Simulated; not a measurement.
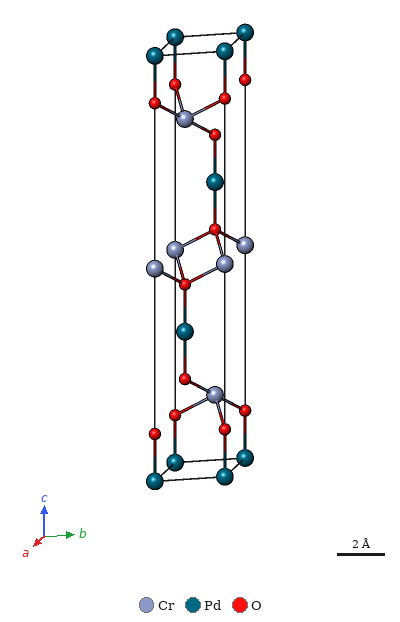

**Figure 1.** The structure as given in the input (ball-and-stick view of the cell 3 times as large as that of the calculation, set on its symmetry axes, seen slightly off an axis). An atom can appear more than once, as a periodic image. Near neighbours in the periodic cell (some may lie outside the picture): Cr has 6 O at 2.08 Å; Pd has 2 O at 2.12 Å; O has 3 Cr at 2.08 Å and 1 Pd at 2.12 Å.

Single-point calculation of CrPdO2

System: CrPdO2 (4 atoms in the cell).
Method: DFT PBE, scalar-relativistic, plane waves, PAW, no spin polarisation.

The structure derives from a Materials Project entry. It belongs to a series of runs on one base structure; here: volume nm: 1.18 V/V0. Figures and captions count atoms from 1; the log counts them from 0 in places.

## Output
```
basis.fft_grid_basis auto: the FFT boxes are laid along the combinations [[1, 0, -1], [0, 1, -1], [0, 0, 1]] of the cell's own vectors, 3.111, 3.111 and 6.610 Å long. The dense box has 24×24×45 points. Along the cell's own vectors, as sized, it would have 45×45×45, 3.52 times as many. Of the 12 symmetry operations that the crystal satisfies within crystal.symmetry.tolerance (time reversal apart; of a slab, those that keep its plane) the dense box along the cell's own vectors carries 12, and the one as laid loses 8 of those. basis.fft_grid_basis: typed keeps the cell's own vectors: state it where this run's energies or levels are differenced outside the engine with another run's, or held beside a run that keeps those vectors.
Engine: dft, x86_64-unknown-linux-gnu
Pseudopotentials: kind: paw
Pseudopotential: Cr, paw, valence charge 14, recommended cutoff 420 eV (normal), Cr.paw
Pseudopotential: Pd, paw, valence charge 18, recommended cutoff 420 eV (normal), Pd.paw
Pseudopotential: O, paw, valence charge 6, recommended cutoff 420 eV (normal), O.paw
Functional definition: PBE
  parameter kappa = 0.804
  parameter beta = 0.06672455060314922
  exchange = pbe_x(kappa = kappa, mu = beta*pi^2/3)
  correlation = pbe_c(beta = beta)
Crystal: 4 atoms, lattice volume = 53.318 Å³
Basis set: ecut = 420 eV, 1023 PW (Γ), FFT grids on a1−a3, a2−a3, a3, exchange–correlation on 48×48×90 points (8 copies of the dense FFT grid, shifted against one another)
Bands: 27, of which v1, the nominal top of the filled ones, is band 22 counted from 1 (21 counted from 0)
Symmetry: 12 space group operations
Space group: R-3m (ITA 166), of the structure as read, at distance tolerance 3.8e-5 Å
k-points: 580 of 5832
Non-local potential: Cr, projectors of the file, l = 0: 3, l = 1: 2, l = 2: 3, l = 3: 1
Non-local potential: Pd, projectors of the file, l = 0: 2, l = 1: 2, l = 2: 2, l = 3: 1
Non-local potential: O, projectors of the file, l = 0: 2, l = 1: 2, l = 2: 1
PAW form: soft (Blöchl's): semilocal exchange-correlation on the pseudo side does not see the compensation charge
PAW one-centre angular grid: Cr, 590 points (default); XC on 64 Gauss nodes
PAW one-centre angular grid: Pd, 590 points (default); XC on 64 Gauss nodes
PAW one-centre angular grid: O, 110 points (default); XC on 64 Gauss nodes
Initial density: superposition of atomic densities (neutral atoms: chi_scale 0, normalization atom), corrected by the library's trained network
Initial wavefunctions: pseudopotential atomic-orbital guess
Functional: x = pbe(κ = 0.804, μ = 0.2195149727645171), c = pbe(β = 0.06672455060314922)
SCF iter   1: F=—  HF=-11484.075065 eV  |F-HF|=—  |Δ(HF+E_count)|=         —  Δρ=1.02e-2  dr2=6.89e-2  ethr=1.77e-3  ⟨swp⟩=4.2  Hψ=54482  notcnv=0
preconditioner: auto → LDOS  [metal: Δε(μ)=0.002 eV  Ē_g=6.911 eV  σ=0.100 eV  W_gap=0.01  n_scr=16 (ndim 8)  ℏωp=26.9 eV  f_vac=0.018  D(μ)=7.12/eV (n_scr^D=110)  β→1.0]
SCF iter   2: F=—  HF=-11484.081376 eV  |F-HF|=—  |Δ(HF+E_count)|=   6.31e-3  Δρ=1.06e-2  dr2=2.30e-2  ethr=1.57e-4  ⟨swp⟩=1.0  Hψ=20316  notcnv=0
SCF iter   3: F=—  HF=-11484.075118 eV  |F-HF|=—  |Δ(HF+E_count)|=   6.26e-3  Δρ=3.14e-3  dr2=2.61e-3  ethr=5.23e-5  ⟨swp⟩=1.0  Hψ=15660  notcnv=0
SCF iter   4: F=—  HF=-11484.074684 eV  |F-HF|=—  |Δ(HF+E_count)|=   4.34e-4  Δρ=7.69e-4  dr2=4.50e-4  ethr=5.92e-6  ⟨swp⟩=1.6  Hψ=16087  notcnv=0
SCF iter   5: F=—  HF=-11484.074690 eV  |F-HF|=—  |Δ(HF+E_count)|=   5.70e-6  Δρ=1.90e-4  dr2=1.55e-5  ethr=1.02e-6  ⟨swp⟩=1.0  Hψ=15660  notcnv=0
SCF iter   6: F=—  HF=-11484.074595 eV  |F-HF|=—  |Δ(HF+E_count)|=   9.47e-5  Δρ=6.14e-5  dr2=1.03e-6  ethr=3.52e-8  ⟨swp⟩=2.0  Hψ=22506  notcnv=0
SCF iter   7: F=—  HF=-11484.074596 eV  |F-HF|=—  |Δ(HF+E_count)|=   4.34e-7  Δρ=1.40e-5  dr2=1.74e-7  ethr=2.33e-9  ⟨swp⟩=2.1  Hψ=23343  notcnv=0
SCF iter   8: F=-11484.074596 eV  HF=-11484.074596 eV  |F-HF|=6.66e-8  |Δ(HF+E_count)|=   1.54e-8  Δρ=9.70e-6  dr2=6.99e-8  ethr=2.27e-10  ⟨swp⟩=4.0  Hψ=46076  notcnv=0
SCF 1 converged in 8 iterations: F = -11484.074596 eV  dr2 = 6.99e-8
  greatest PAW one-centre occupation: 1.000 electrons in one spin orbital (limit 2), on the Cr atom at site 0 (counted from 0), in its partial waves of l = 0
SCF converged after 8 iterations
Free energy (F): -11484.074596 eV
Harris-Foulkes:  -11484.074596 eV  (|F-HF|=6.66e-8)
Internal energy: -11484.038979 eV  (E = F + TS)
E sigma→0 (E₀):  -11484.056788 eV
Entropy (-TS):   -0.035617 eV (-8.904 meV/atom)
Fermi energy:    10.812878 eV
--- Per-component energies (eV) ---
  E_band       = -544.332058
  E_kinetic    = 1190.764863
  E_local      = -4593.994886  (includes V_loc(G=0)·N_el)
  E_nonlocal   = 392.443720
  E_hartree    = 1835.195714
  E_xc         = -449.023324
  E_vxc        = -568.730356  (∫ρ·V_xc dr)
  E_paw        = -5258.570487  (= ΣΔE_a)
  E_vpaw       = -635.217659  (= ΣTr[D̂ρ^β])
  E_aug_tail   = 0.005126  (compensation charges beyond the density's cutoff)
  E_ewald      = -4600.859705
  E_smearing   = -0.035617  (= −TS)
  E_closure    = 0.000000  (closes the sum)
  Σ components = -11484.074596   (vs F -11484.074596, Δ=0.00e0)
--- Forces (eV/Å), atoms counted from 1 ---
  atom   1  Cr     0.00000000     0.00000000    -0.00000000
  atom   2  Pd     0.00000000     0.00000000     0.00000000
  atom   3  O     -0.00000000     0.00000000    -0.68915560
  atom   4  O      0.00000000    -0.00000000     0.68915560
  max |Σ_I F_I| component: 2.22e-16 eV/Å
--- Stress (GPa, compression-positive) ---
      -26.333634       0.000000      -0.000000
        0.000000     -26.333634      -0.000000
       -0.000000      -0.000000     -20.857044
  P = ⅓ Tr σ = -24.5081 GPa (-245.081 kbar)
--- Band table (eV; the first three rows and the last of 580) ---
  k-point 0: bands = ["-72.8527", "-61.7097", "-38.9127", "-38.3871", "-38.3871", "-33.0283", "-33.0283", "-32.9369", "-8.7010", "-7.5483", "3.7551", "5.6990", "5.6990", "7.2161", "7.2181", "8.0819", "8.0819", "9.1000", "9.1000", "9.6764", "9.6764", "10.3596", "10.3596", "10.7423", "12.8352", "13.1605", "13.1605"]
  k-point 1: bands = ["-72.8525", "-61.7094", "-38.9125", "-38.3894", "-38.3877", "-33.0316", "-33.0291", "-32.9363", "-8.6779", "-7.5505", "3.7875", "5.6274", "5.7152", "7.2413", "7.2853", "7.9827", "8.0233", "9.0805", "9.1386", "9.6404", "9.6751", "10.3841", "10.4088", "10.7509", "12.8882", "13.0983", "13.1449"]
  k-point 2: bands = ["-72.8520", "-61.7085", "-38.9117", "-38.3961", "-38.3894", "-33.0411", "-33.0312", "-32.9346", "-8.6108", "-7.5572", "3.8811", "5.4600", "5.7619", "7.2020", "7.4288", "7.8433", "7.8705", "9.0312", "9.2488", "9.5437", "9.6726", "10.4349", "10.5347", "10.7794", "12.8943", "13.0784", "13.1025"]
  k-point 579: bands = ["-72.8527", "-61.7098", "-38.9127", "-38.3871", "-38.3871", "-33.0283", "-33.0283", "-32.9369", "-8.6047", "-7.6802", "4.6404", "5.7826", "5.7873", "5.7873", "7.2455", "7.7085", "7.7085", "9.1056", "9.1056", "10.1515", "10.1515", "10.3203", "10.3203", "11.1337", "12.9888", "12.9888", "13.9968"]
```

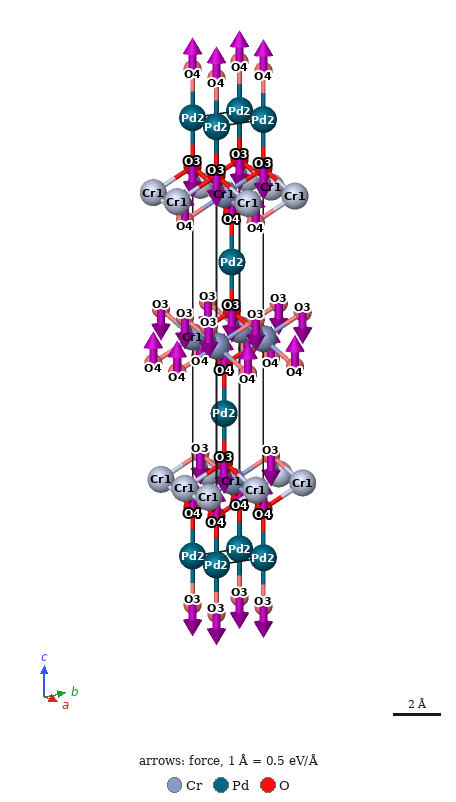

**Figure 2.** Forces on the atoms as pink arrows (ball-and-stick view of the cell 3 times as large as that of the calculation, set on its symmetry axes, seen slightly off an axis; neighbours outside the cell are drawn fainter; atoms are numbered from 1 in the order of the input). The largest act on O3, O4 (0.69 eV/Å). The geometry is not a stationary point of this energy.

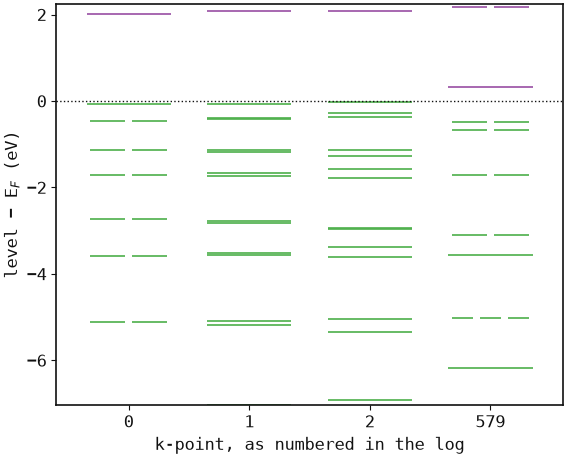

**Figure 3.** Kohn–Sham levels near the Fermi level (dotted) at the few k-points that the log prints; levels within 0.02 eV of each other stand side by side. The system is metallic on the full mesh.

This output came from the following input.

## The input
```yaml
crystal:
  lattice:
    - [1.5555539803, 0.8980995092, 6.3608287404]
    - [-1.5555539803, 0.8980995092, 6.3608287404]
    - [0.0, -1.7961990185, 6.3608287404]
  atoms:
    - { symbol: Cr, position: [0.5, 0.5, 0.5] }
    - { symbol: Pd, position: [0.0, 0.0, 0.0] }
    - { symbol: O, position: [0.88867409, 0.88867409, 0.88867409] }
    - { symbol: O, position: [0.11132591, 0.11132591, 0.11132591] }
basis:
  ecutwfc: 420
kpoints:
  mp_grid: { grid: [18, 18, 18] }
hamiltonian:
  xc: pbe
scf:
  occupations: { method: gaussian, width: 0.1 }
  lower_state_search: "off"
output:
  forces: true
  stress: true
  eigenvalues: true
```

Launched with:
```bash
dft run input.yaml --threads 1 --pin off --max-ram 2560MiB --backend cpu --events-out ev --progress --plain --runs-dir out
```

## Results in brief

```json
{"quantity": "outcome", "value": "converged"}
{"quantity": "space group (tolerance 0.01 Å)", "value": "R-3m (166)"}
{"quantity": "electrons treated", "value": "44"}
{"quantity": "free energy", "value": "−11484.0746 eV"}
{"quantity": "Fermi energy", "value": "10.813 eV"}
{"quantity": "gap on the k-point mesh", "value": "none (metallic)"}
{"quantity": "pressure", "value": "−24.51 GPa"}
{"quantity": "largest force (length of the vector)", "value": "0.689 eV/Å"}
{"quantity": "hardware", "value": "1 thread of INTEL XEON PLATINUM @ 2.30GHz (Emerald Rapids), 24 GiB of memory available, shared host"}
{"quantity": "wall time", "value": "19 s"}
{"quantity": "peak memory", "value": "0.88 GiB"}
```

The run has no spin polarisation, so a magnetic state may lie lower. The cell is under a tension of 25 GPa at this level, so it is not at its equilibrium volume.
